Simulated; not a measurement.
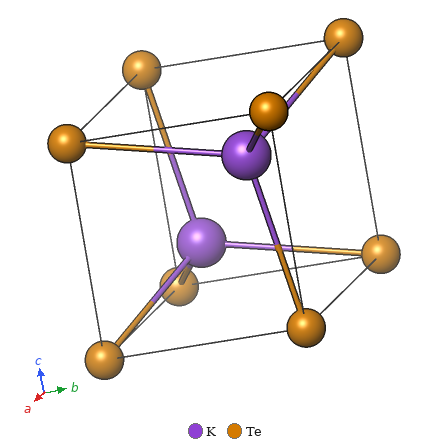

System: K₂Te, space group Fm-3m (No. 225). The picture shows the cell.

Input of the run:
```
crystal:
  lattice:
    - [0.0, 4.0908499091, 4.0908499091]
    - [4.0908499091, 0.0, 4.0908499091]
    - [4.0908499091, 4.0908499091, 0.0]
  atoms:
    - { symbol: K, position: [0.75, 0.75, 0.75] }
    - { symbol: K, position: [0.25, 0.25, 0.25] }
    - { symbol: Te, position: [0.0, 0.0, 0.0] }
kpoints:
  mp_grid: { grid: [4, 4, 4] }
hamiltonian:
  xc: pbe
scf:
  occupations: { method: fixed }
dielectric: {}
```

Launched with:
```bash
dft run input.yaml --threads 2 --pin off --max-ram 29491MiB --backend cpu --events-out ev --progress --plain --runs-dir out
```

Calculation: Born effective charges by linear response at the zone centre, in units of the proton charge, Cartesian axes of the given cell; DFT, PBE, plane waves, PAW. Level: PBE, no spin polarisation.

- periodic directions: 3
- potentials: PAW
- wave cutoff: 420 eV
- k mesh: 4×4×4

What does the calculation give for the mean Born effective charge of each atom? The cases: K 1; K 2; Te.

The largest in size is that of Te, −1.93 e, and the charges add up to 0.00 e. The charges are isotropic.

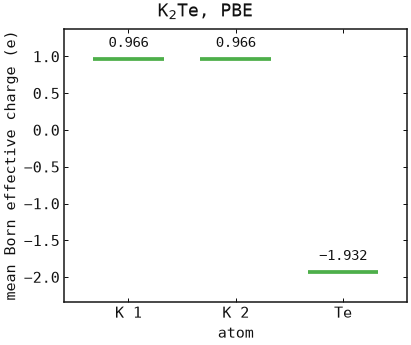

The run behind this (3 atoms in its input) took 19 s of wall time on 2 threads of AMD EPYC 7R13 (Zen 3), with a peak memory of 0.68 GiB. The host was shared, and the program was a development build.
